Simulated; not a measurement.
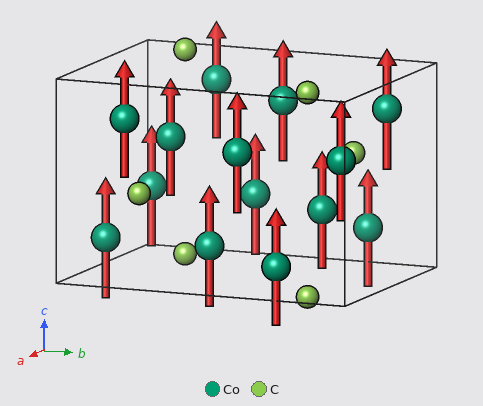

This spheres-only model is shown slightly off an axis. The edges of the simulation cell are marked. Arrows are the site magnetic moments above 0.25 μB (those induced on non-metal atoms are left out); longer means larger, and red and blue are up and down (without spin-orbit coupling the axis itself is arbitrary).

This is the state reached for Co$_{3}$C. The calculation: unnamed code, DFT PBE, scalar-relativistic, plane waves, PAW, with 420 eV cutoff, 8×6×8 k-mesh, Gaussian smearing of 0.1 eV, collinear spins.

How are the moments ordered?

Answer. Ferromagnetic (within this cell). Site moments: 12 Co +1.0 to +1.1 μB. The net spin moment of the whole cell is 12.5 μB.

Starting structure: a structure listed in the Materials Project. Relaxation method: DFT PBE, scalar-relativistic, plane waves, PAW.

Time and hardware: the PBE cell relaxation behind this (16 atoms in its input) took 13 min on 4 threads of Arm Neoverse V1, with a peak memory of 3 GiB. The host was shared, so the time is rough. The program was a development build.
